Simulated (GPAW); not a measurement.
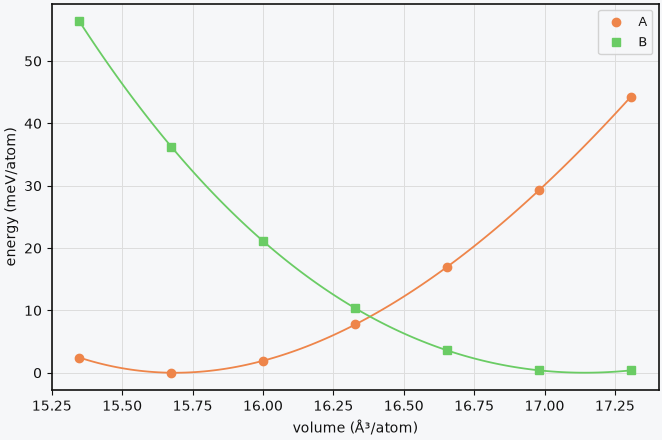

The figure compares two calculations of the energy against volume, each curve from its own zero. The first is for BaO₂, space group I4/mmm (No. 139).

The cell holds 3 atoms.

Computed with GPAW 26.7.0: PAW DFT in plane waves, on a grid or in atomic orbitals, no spin polarisation; energies at scaled volumes of the given cell, shape and fractions fixed, counted from the fit's minimum, third-order Birch-Murnaghan fit. Level: PBE.

- k mesh: 10×10×10
- occupations: Fermi–Dirac
- smearing width: 0.05 eV
- potentials: GPAW PAW data sets (gpaw data 1.2.1)
- wave cutoff: 800 eV
- program settings: basis pw

In the second, the level changes from PBE to LDA. The second calculation uses k mesh 7×7×7.

Which of A and B is the second calculation, and what did the change do?

A. The equilibrium volume falls from 17.14 to 15.69 Å³/atom (−8.5 %) and the bulk modulus rises from 78.0 to 102.3 GPa (+31 %). As usual, the local density approximation binds more tightly than this gradient-corrected functional.

For both, limits of the calculation: the atomic fractions, and in a volume scan the shape, are frozen while scaling, which makes layered, chain and framework solids too stiff.

V0 and the bulk modulus come from third-order Birch–Murnaghan fits.

Wall times with 3 atoms in the input: PBE equation of state, 3.3 min on 4 MPI ranks of Arm Neoverse V2; LDA equation of state, 5.6 min on one thread of Intel Xeon Platinum 8375C (Ice Lake). The times give a sense of scale, and aren't a controlled comparison. The hosts were shared, so the times are rough.
